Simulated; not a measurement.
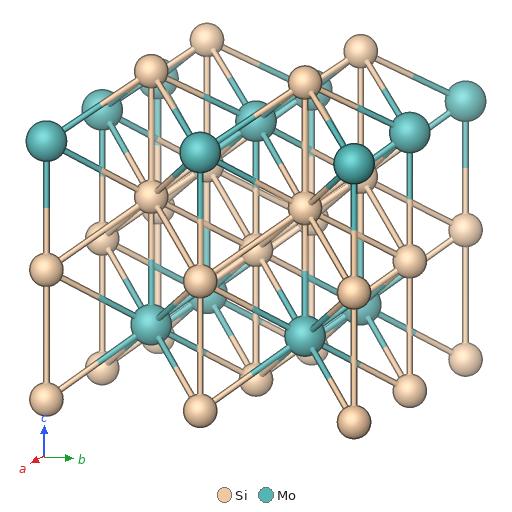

System: Pt on a slab of content Si₂Mo. The picture shows the clean slab (repeated in the plane, vacuum cut away).

Structure:
```yaml
crystal:
  lattice:
    - [3.19010, 0.00000, 0.00000]
    - [0.00000, 3.19010, 0.00000]
    - [0.00000, 0.00000, 23.49080]
  atoms:
    - { symbol: Si, position: [0.00000, 0.00000, 0.36184] }
    - { symbol: Mo, position: [0.50000, 0.50000, 0.41676] }
    - { symbol: Si, position: [0.00000, 0.00000, 0.47168] }
    - { symbol: Si, position: [0.50000, 0.50000, 0.52523] }
    - { symbol: Mo, position: [0.00000, 0.00000, 0.58079] }
    - { symbol: Si, position: [0.50000, 0.50000, 0.63164] }
```

One of the inputs:
```
crystal:
  lattice:
    - [3.1900701689, 0.0, 0.0]
    - [0.0, 3.1900701689, 0.0]
    - [0.0, 0.0, 25.4908154084]
  atoms:
    - { symbol: Si, position: [0.0, 0.0, 0.3334534366] }
    - { symbol: Mo, position: [0.5, 0.5, 0.3840623199] }
    - { symbol: Si, position: [0.0, 0.0, 0.434671203] }
    - { symbol: Si, position: [0.5, 0.5, 0.48402192] }
    - { symbol: Mo, position: [0.0, 0.0, 0.5352171654] }
    - { symbol: Si, position: [0.5, 0.5, 0.5820857075] }
    - { symbol: Pt, position: [0.0, 0.5, 0.656622358] }
basis:
  ecutwfc: 420
kpoints:
  mp_grid: { grid: [9, 9, 1] }
hamiltonian:
  xc: pbesol
scf:
  occupations: { method: gaussian, width: 0.1 }
output:
  forces: true
  eigenvalues: true
  write_density: true
  write_potential: true
  elf: true
  volumetric_format: npy
relax:
  adjacent_minimum: "off"
  f_tol: 0.03
  max_steps: 70
  constraints: [{ sites: [0, 1, 2] }]
efield:
  axis: 3
  dipole_correction: true
  ramp_width: 0.04
```

Launched with:
```bash
dft run input.yaml --threads 2 --pin off --max-ram 5120MiB --backend cpu --events-out ev --progress --plain --runs-dir out
```

Calculation: adsorption at several starting sites on a slab cut from the named crystal, one adsorbate a surface cell, the lower planes held, the adsorption energy counts from the clean slab and the free, spin-polarised adsorbate, negative where bound, plane waves with PAW datasets, Γ-centred k mesh. Level: PBEsol, no spin polarisation.

```json
{"setting": "crystal formula", "value": "Si2Mo"}
{"setting": "crystal space group number", "value": "139"}
{"setting": "Miller index h", "value": "0"}
{"setting": "Miller index k", "value": "0"}
{"setting": "Miller index l", "value": "1"}
{"setting": "top plane", "value": "Si"}
{"setting": "bottom plane", "value": "Si"}
{"setting": "planes", "value": "6"}
{"setting": "surface cell", "value": "(1, 1)"}
{"setting": "slab thickness as cut", "value": "6.49 Å"}
{"setting": "vacuum", "value": "17 Å"}
{"setting": "surface area", "value": "10.18 Å²"}
{"setting": "wave cutoff", "value": "420 eV"}
{"setting": "k mesh", "value": "9×9×1"}
{"setting": "occupations", "value": "Gaussian"}
{"setting": "smearing width", "value": "0.1 eV"}
{"setting": "boundary", "value": "dipole corrected"}
{"setting": "adsorbate", "value": "Pt"}
```

Sites are named by a rule of distances and placed in fractions of the cell vectors a and b; the slab's top layers relax too; key: 1 = top site at (0.50, 0.50); 2 = bridge site at (0.00, 0.50); 3 = hollow over site at (0.00, 0.00).

Describe the result: the adsorption energy of each starting site.

Among these starts the lowest is no. 3, at −6.976 eV; the next, no. 2, is 0.246 eV higher.

```
starting site  adsorption energy (eV)  height over highest slab atom (Å)  dipole change (e Å)
        no. 1                  -5.707                              2.183               -0.013
        no. 2                  -6.730                              1.609               -0.036
        no. 3                  -6.976                              1.132               -0.037
```

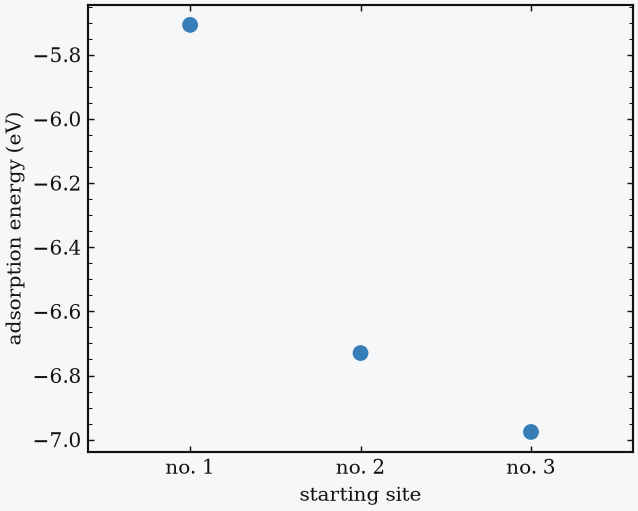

Keep in mind: xc potential rough in thin density.

Time and hardware: 3 of the runs behind this (PBEsol relaxation; inputs of 7 atoms) took 15 to 29 s of wall time each, on 2 threads of Intel Xeon 6975P-C (Granite Rapids). The hosts were shared with other jobs. The program was a development build.
